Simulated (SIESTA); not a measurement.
## Energy of CuO along an even scaling of the cell

System: CuO (4 atoms in the cell).
Method: Kohn-Sham DFT of a periodic cell, PBEsol, PseudoDojo 0.4 standard, converted to PSML, no spin polarisation (SIESTA 5.4.2).

The 7 runs differ only in the geometry, by an even scaling of the cell at fixed fractional positions. The structure derives from a Materials Project entry.

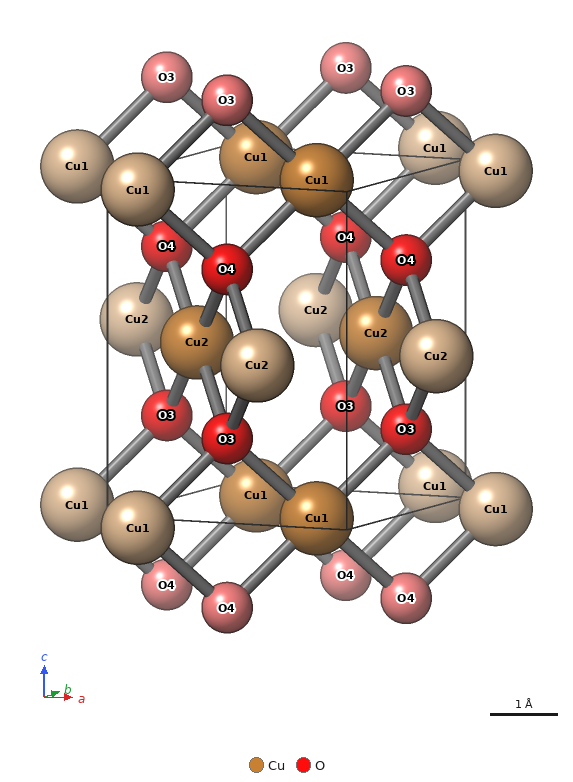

Figure 1. The structure of run 4 (ball-and-stick view of the cell 2 times as large as that of the calculation, set on its symmetry axes, seen at an oblique angle; neighbours outside the cell are drawn fainter; atoms are numbered from 1 in the order of the input). An atom can appear more than once, as a periodic image.

### Input of run 4
```
SystemName                      CuO
SystemLabel                     CuO
NumberOfSpecies                 2
NumberOfAtoms                   4
%block ChemicalSpeciesLabel
  1  29 Cu
  2   8 O
%endblock ChemicalSpeciesLabel

LatticeConstant                 1.0 Ang
%block LatticeVectors
     1.9909680000    -2.1535500000     0.0000000000
     1.9909680000     2.1535500000     0.0000000000
     0.0000000000     0.0000000000     5.1559280000
%endblock LatticeVectors
AtomicCoordinatesFormat         Fractional
%block AtomicCoordinatesAndAtomicSpecies
     0.5000000000     0.0000000000     0.0000000000  1  Cu
     0.0000000000     0.5000000000     0.5000000000  1  Cu
     0.5000000000     0.5000000000     0.2500000000  2  O
     0.5000000000     0.5000000000     0.7500000000  2  O
%endblock AtomicCoordinatesAndAtomicSpecies

%block kgrid.MonkhorstPack
    9   0   0  0.0
    0   9   0  0.0
    0   0   5  0.0
%endblock kgrid.MonkhorstPack
XC.Functional                   GGA
XC.Authors                      PBEsol
PAO.BasisSize                   DZP
PAO.EnergyShift                 0.003 Ry
Mesh.Cutoff                     800 Ry
OccupationFunction              FD
ElectronicTemperature           0.05 eV
MaxSCFIterations                120
SCF.MustConverge                false
SCF.Mixer.Method                Pulay
SCF.Mixer.Weight                0.25
SCF.Mixer.History               8
SCF.DM.Tolerance                5.0e-05
SCF.H.Tolerance                 1.0e-03 eV
WriteForces                     true
Charge.Mulliken                 end
%block PAO.Basis
  Cu 5
  n=3 0 2
    2.374 0.000
  n=4 0 2
    7.224 0.000
  n=3 1 2
    2.662 0.000
  n=4 1 1
    7.224
  n=3 2 2
    4.908 0.000
%endblock PAO.Basis
```

Command:
```bash
siesta < CuO.fdf > CuO.out 2>&1
```

Lattice vectors (Å) and fractional positions of run 4:
```
   1.990968   -2.153550    0.000000
   1.990968    2.153550    0.000000
   0.000000    0.000000    5.155928
Cu  0.500000 -0.000000  0.000000
Cu -0.000000  0.500000  0.500000
O   0.500000  0.500000  0.250000
O   0.500000  0.500000  0.750000
```

Run 2 differs from it as follows:
```diff
-     1.9909680000    -2.1535500000     0.0000000000
-     1.9909680000     2.1535500000     0.0000000000
-     0.0000000000     0.0000000000     5.1559280000
+     1.9640597285    -2.1244444051     0.0000000000
+     1.9640597285     2.1244444051     0.0000000000
+     0.0000000000     0.0000000000     5.0862447552
```

### Results, with one run withheld

| run | volume per atom (Å³) | free energy per atom, from the lowest run given (meV) | pressure (GPa) |
| --- | --- | --- | --- |
| 1 | 10.390 | 5.65 | 6.03 |
| 2 | 10.611 | ? | ? |
| 3 | 10.832 | 0.00 | −1.54 |
| 4 | 11.053 | 4.31 | −4.66 |
| 5 | 11.274 | 12.78 | −7.49 |
| 6 | 11.496 | 24.89 | −9.99 |
| 7 | 11.717 | 40.21 | −12.17 |

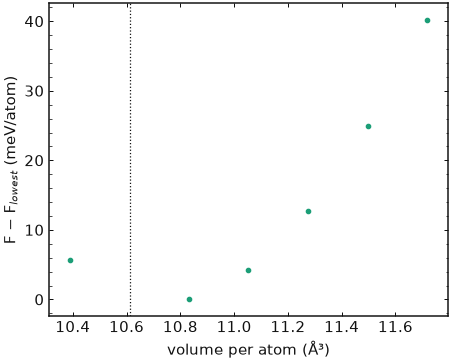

Figure 2. Free energy per atom of the runs given; the dotted line marks run 2.

Fit the runs given and predict run 2.

A cubic polynomial in V^(−2/3) (the Birch–Murnaghan form), fitted to the 6 runs given, misses them by at most 0.02 meV per atom. With x = V^(−2/3) − 0.20081 Å⁻², it reads F = 6.229 − 2837.2 x + 2.967e+05 x² + 5.0069e+05 x³ (meV per atom). At run 2 it gives 0.24 meV per atom, and the run itself gives 0.21. The slope of the fit gives a pressure −dF/dV of 1.98 GPa there, and the run prints 1.93 GPa. The fit has its minimum at 10.732 Å³ per atom, where V d²F/dV² gives 170 GPa. Cell shape and fractional positions are held, so this is the stiffness under even scaling; the relaxed bulk modulus wasn't computed.

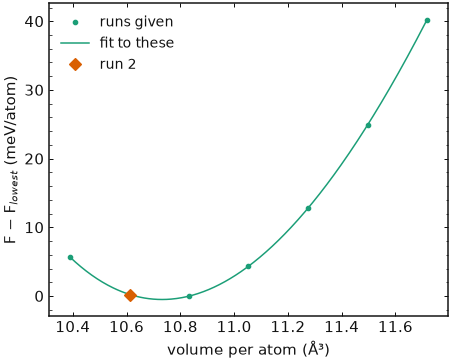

Figure 3. The fit and the withheld run.

### Some lines of the output (run 2)
```
[...]
outcell: Cell volume (Ang**3)        :     42.4451
stepf: Fermi-Dirac step function
siesta: Etot    =    -11156.202897
siesta: FreeEng =    -11156.259746
        iscf     Eharris(eV)        E_KS(eV)     FreeEng(eV)     dDmax    Ef(eV) dHmax(eV)
siesta: E_KS(eV) =           -11204.4306
siesta: E_KS - E_eggbox =    -11204.4306
siesta: Etot    =    -11204.430588
siesta: FreeEng =    -11204.448837
siesta:         Fermi =      -3.597093
siesta: Cell volume =         42.445076 Ang**3
    Orbital volume contribution        =           2.175151 eV
```

Notes: Points of doubt noted for this run: mulliken charges of long orbitals. The run has no spin polarisation, so a magnetic state may lie lower. With a small basis of atomic orbitals these values can differ much from converged plane-wave results.

Run times: 7 timed runs behind this (PBEsol single point; inputs of 4 atoms) needed 42 to 46 s of wall time each (median 44 s), on one thread of Arm Neoverse V2. The hosts were shared, so the times are rough.
